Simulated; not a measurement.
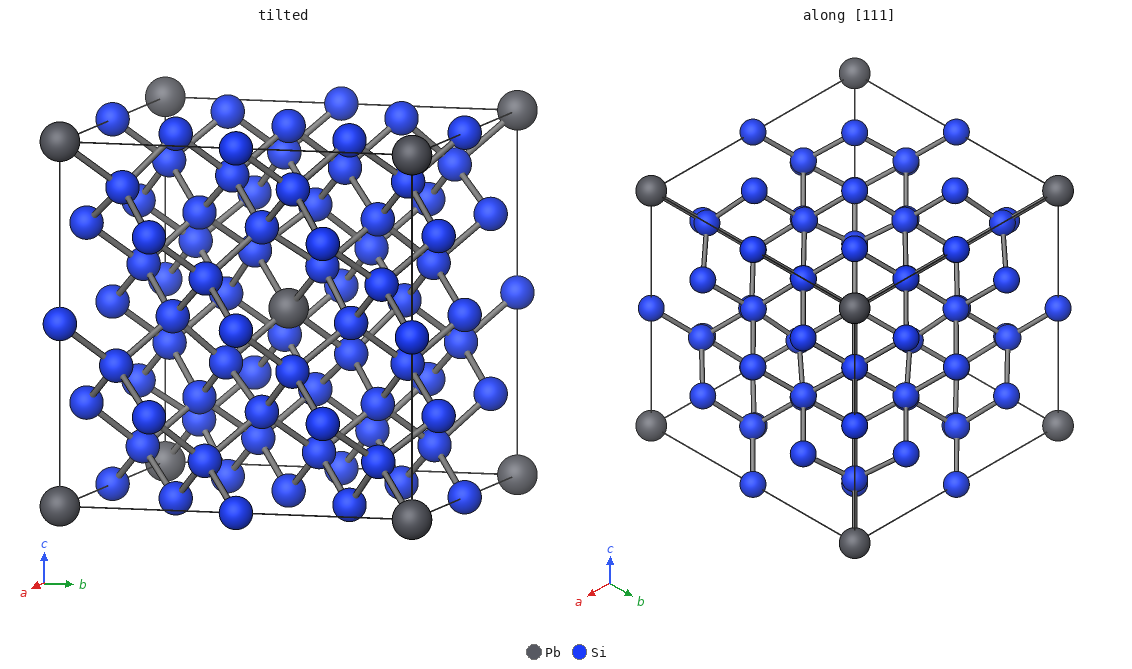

Ball-and-stick representation of a periodic structure, projected slightly off an axis and along [111]. The drawn cell (a repeat of the simulation cell) is outlined; an atom on or near a face, edge or corner is repeated at each equivalent position.

The solid is Si31Pb. Within 0.01 Å the space group is I-43m (No. 217), body-centred cubic. Counting shared atoms by their share gives 62 Si, 2 Pb, or 64 atoms. About every Pb there are four Si in a tetrahedral arrangement. The bonds build a three-dimensional framework.

The structure was taken from a structure listed in the Materials Project, repeated into a supercell with a point defect put in. The atoms were relaxed in a fixed cell with DFT PBEsol, scalar-relativistic, plane waves, PAW.

The PBEsol relaxation behind this (32 atoms in its input) needed 5.3 min on 4 threads of Arm Neoverse V2, with a peak memory of 2.5 GiB. The host was shared, so the time is rough. The program was a development build.
